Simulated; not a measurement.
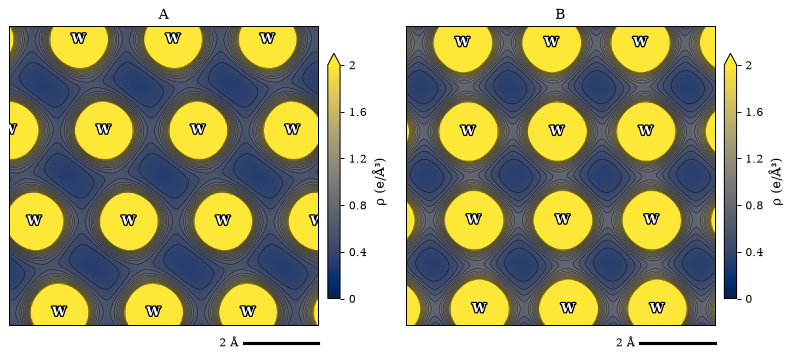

W. The valence electron density of two cells that differ in size and shape, on the (100) plane of each (indices in the axes of the calculation cell), at one length scale and on one colour scale; one has 13.6 and the other 14.2 Å³ an atom.

Computed with an electronic-structure code, DFT LDA, scalar-relativistic, plane waves, PAW.

The density is the valence pseudo-density of a PAW calculation; it isn't the true density close to the nuclei.

The larger cell:

```
W
1.0
    -1.32312    1.53192    1.53192
     1.53192   -1.32312    1.53192
     1.53192    1.53192   -1.32312
W
1
Direct
  0.00000 0.00000 0.00000
```

The smaller cell: a = 2.390 Å, b = 2.390 Å, c = 2.390 Å, α = 93.62°, β = 93.62°, γ = 93.62°.

> Which is the denser cell? Describe the effect of the change.

Panel B is the smaller cell, by 4 % in volume. From the larger cell to the smaller, the shortest W–W contact goes from 2.54 to 2.39 Å, and the density at its midpoint from 0.58 to 0.75 e/Å³; the pressure goes from 42 to 97 GPa.

PAW datasets: the set soft_1.

Cost: two timed runs behind this (LDA single point) took 15 s of wall time each, on one thread of Arm Neoverse V1. Launch command: `dft run input.yaml --threads 1 --pin off --max-ram 2048MiB --backend cpu --events-out ev --progress --plain --runs-dir out`. The hosts were shared, and the program was a development build.
